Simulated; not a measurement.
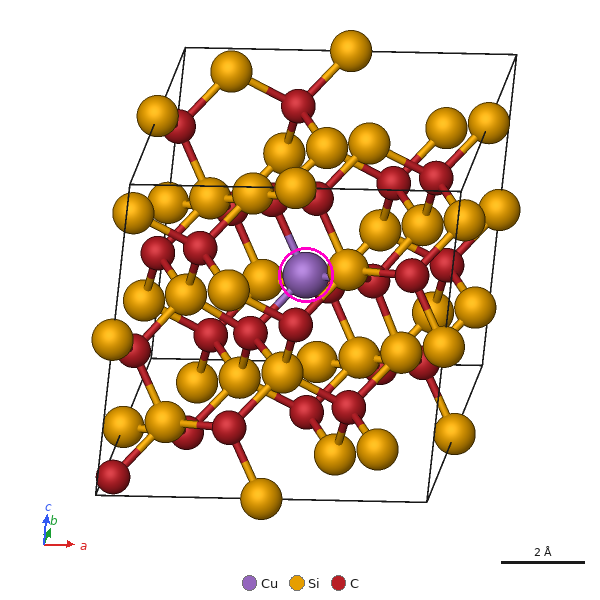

Ball-and-stick representation of a periodic structure, projected from a general direction. Lines trace the edges of the supercell. The host is SiC, in a cell of 48 sites, and the cell carries a charge of +1. A ring marks the defect's site.

**What imperfection does the supercell contain?**

Copper on a silicon site (a substitutional impurity). It is bonded to four C in a tetrahedral arrangement at about 2.0 Å.

Electronic-structure method: DFT PBE, scalar-relativistic, plane waves, PAW. Parameters: cutoff 420 eV, Brillouin-zone sampling on a 2×2×2 mesh, Gaussian smearing of 0.01 eV, collinear spins.

**Is the defect magnetic?**

Yes, a net moment of 2.0 μB per cell in this solution.

The atoms were relaxed in the host's cell with DFT PBE, scalar-relativistic, plane waves, PAW.

Run time: the PBE relaxation behind this (48 atoms in its input) took 56 s on 4 threads of AMD EPYC 9R14 (Zen 4), with a peak memory of 1.8 GiB. The machine was shared, and the program was a development build.
